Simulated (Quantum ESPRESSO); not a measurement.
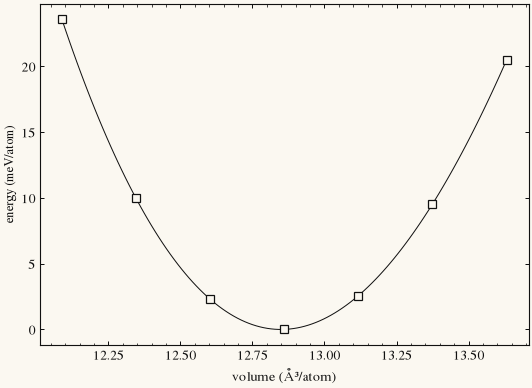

Plotted: energy against volume for ScC, space group Fm-3m (No. 225).

The given structure:
```cif
data_structure
_symmetry_space_group_name_H-M 'P 1'
_symmetry_Int_Tables_number 1
_cell_length_a 3.3133
_cell_length_b 3.3133
_cell_length_c 3.3133
_cell_angle_alpha 60.000
_cell_angle_beta 60.000
_cell_angle_gamma 60.000
_cell_volume 25.72
loop_
_atom_site_label
_atom_site_type_symbol
_atom_site_fract_x
_atom_site_fract_y
_atom_site_fract_z
_atom_site_occupancy
Sc1 Sc 0.00000 0.00000 0.00000 1
C1 C 0.50000 0.50000 0.50000 1
```

Computed with Quantum ESPRESSO 7.5: plane-wave DFT, no spin polarisation; energies at scaled volumes of the given cell, shape and fractions fixed, counted from the fit's minimum, third-order Birch-Murnaghan fit. Level: PBE.

```csv
setting,value
k mesh,10×10×10
occupations,Fermi–Dirac
smearing width,0.05 eV
potentials,SSSP 1.3 efficiency PBE
wave cutoff,816.3 eV
density cutoff,5987 eV
```

This calculation gives: equilibrium volume 12.85 Å³/atom and bulk modulus 152 GPa.

Now Sc is replaced by W on all its sites, which gives WC in the same structure. The second calculation uses wave cutoff 748.313 eV. How do these quantities change?

The equilibrium volume falls from 12.85 to 10.52 Å³/atom (−18 %) and the bulk modulus rises from 152 to 367 GPa (+141 %).

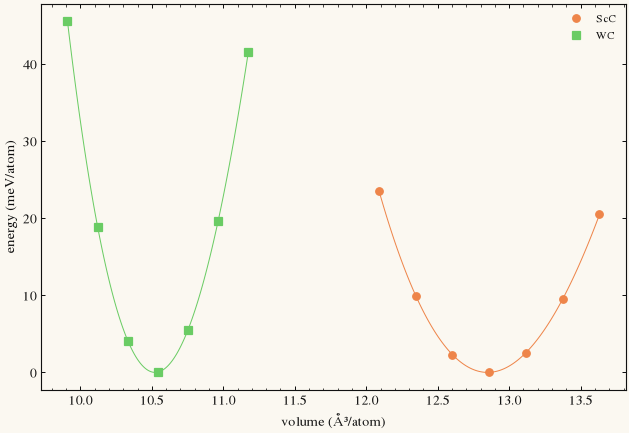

The two results together.

V0 and the bulk modulus come from third-order Birch–Murnaghan fits.

Wall times with 2 atoms in the input: PBE single point (6 runs), 33 to 35 s each; PBE equation of state (2 runs), 73 s to 4 min each. They ran on one thread of AMD EPYC 7571 or Intel Xeon Platinum 8488C (Sapphire Rapids). Launch command: `OMP_NUM_THREADS=1 pw.x -in pw.in > pw.out`. The times give a sense of scale, and aren't a controlled comparison. The hosts were shared with other jobs, which can slow a run.
